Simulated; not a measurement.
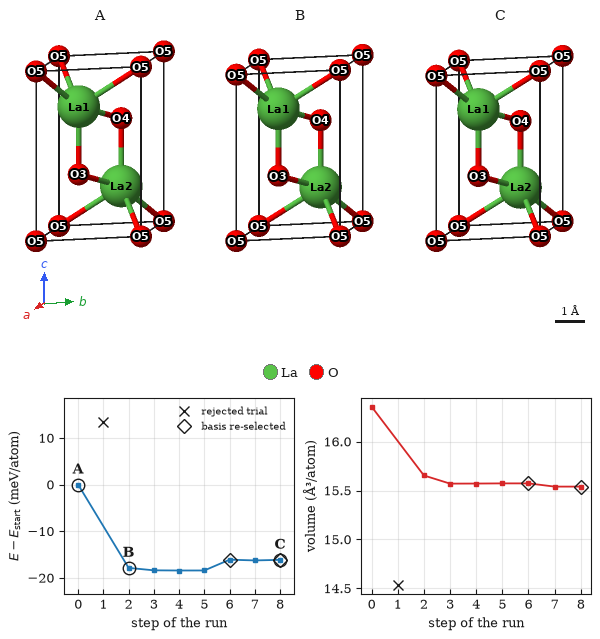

Frames of a relaxation of crystalline La2O3 (set up in P-3m1), marked on the history of the run. Style: ball-and-stick. Shown: the cell of the calculation, slightly off an axis.

These are results of DFT LDA, scalar-relativistic, plane waves, PAW, not measurements. Settings: plane-wave cutoff 420 eV; k-point mesh 6 × 6 × 4; occupations gaussian; smearing width 0.02 eV; no spin polarisation; cell and atoms relaxed; force threshold 0.005 eV/Å; at most 80 steps.

**Describe the path.**

The largest moves relative to the cell, 0.013 Å, are those of La1 and La2. La1 goes along +c. Largest moves by element: La 0.013 Å, O 0.004 Å. Cell: a = b 3.931 → 3.883 Å (−1.2 %), c 6.112 → 5.952 Å (−2.6 %). Volume −5.0 %. Near-neighbour distances that change, for instance: La1–O5 2.723 → 2.671 Å, La1–O3 2.443 → 2.396 Å, La1–O4 2.363 → 2.334 Å. The space group stays P-3m1 (No. 164). After 5 accepted moves (8 points after the start) the energy has fallen by 16.1 meV per atom. Largest force component: 0.17 eV/Å at the start, 0.0009 eV/Å at the end. Pressure: −6.33 GPa at the start and −0.02 GPa at the end. The line search rejected the trial step at point 1 of the run, counted from 0. At 2 points the geometry stayed and the basis and grid were re-selected for the new cell (energy shift of 2.3 meV per atom at most each time). Cost: 24 s on 4 threads of Intel(R) Xeon(R) Processor @ 2.50GHz (Skylake/Cascade Lake), with other jobs on the host, peak memory 0.46 GiB. Energy changes below include the shifts from bases selected anew. From step 0 to 2: volume −4.3 %, energy −17.9 meV per atom. From step 2 to 8: volume −0.7 %, energy +1.7 meV per atom.
